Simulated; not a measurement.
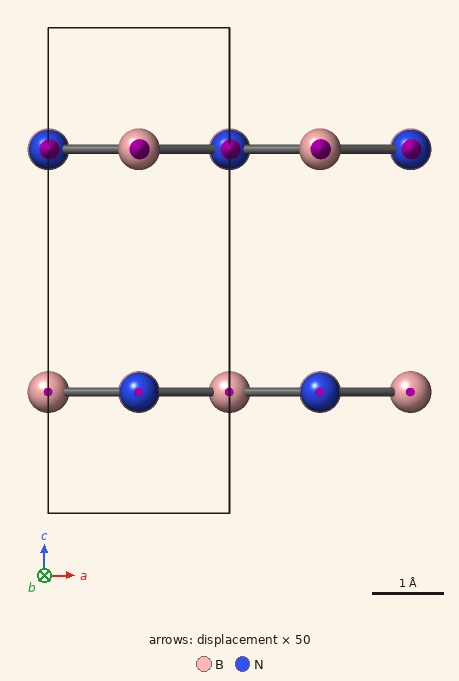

This is a relaxation of crystalline BN (set up in Cmcm). The starting structure is drawn; purple arrows show the displacements (the part carried along by the change of the cell is left out), 50 times their true length.

The picture is a ball-and-stick view of the conventional cell (2 times the calculation's cell), repeated 2 × 1 × 1 with one cell outlined, seen along the b axis. Lengths and directions refer to the drawn axes.

Case: uniaxial strain along a of +2.0 %; b, c and atoms relaxed.

Theory: DFT r2SCAN, scalar-relativistic, plane waves, PAW. (plane-wave cutoff 500 eV; k-point mesh 12 × 12 × 4; occupations gaussian; smearing width 0.02 eV; no spin polarisation; cell relaxed at fixed a, angles; force threshold 0.008 eV/Å; at most 40 steps)

### Which element moves most?

Nitrogen: up to 0.024 Å, against 0.017 Å for boron.

### Describe the change and its energy.

The largest moves relative to the cell, 0.024 Å, are those of N atoms. Largest moves by element: N 0.024 Å, B 0.017 Å. The volume changes by +0.7 %, with a unchanged at 2.551 Å, b 4.310 → 4.313 Å (+0.1 %), c 6.840 → 6.882 Å (+0.6 %). Some distances before and after: B–N 1.437 → 1.444 Å. The space group, which depends on the tolerance, stays Cmcm (No. 63). After 3 accepted moves (5 points after the start) the energy has fallen by 0.5 meV per atom. The largest force component goes from 0.28 to 0.00011 eV/Å. The pressure goes from −4.98 to −5.31 GPa. The SCF was repeated twice at an unchanged geometry on a basis and grid sized afresh for the cell, which shifted the energy by less than 0.05 meV per atom at most.

Time and hardware: the r2SCAN cell relaxation behind this (4 atoms in its input) took 99 s (wall time) on one thread of Arm Neoverse V1, with a peak memory of 0.5 GiB. Command: `dft run input.yaml --threads 1 --pin off --max-ram 2560MiB --backend cpu --events-out ev --progress --plain --runs-dir out`. The host was shared, and the program was a development build.
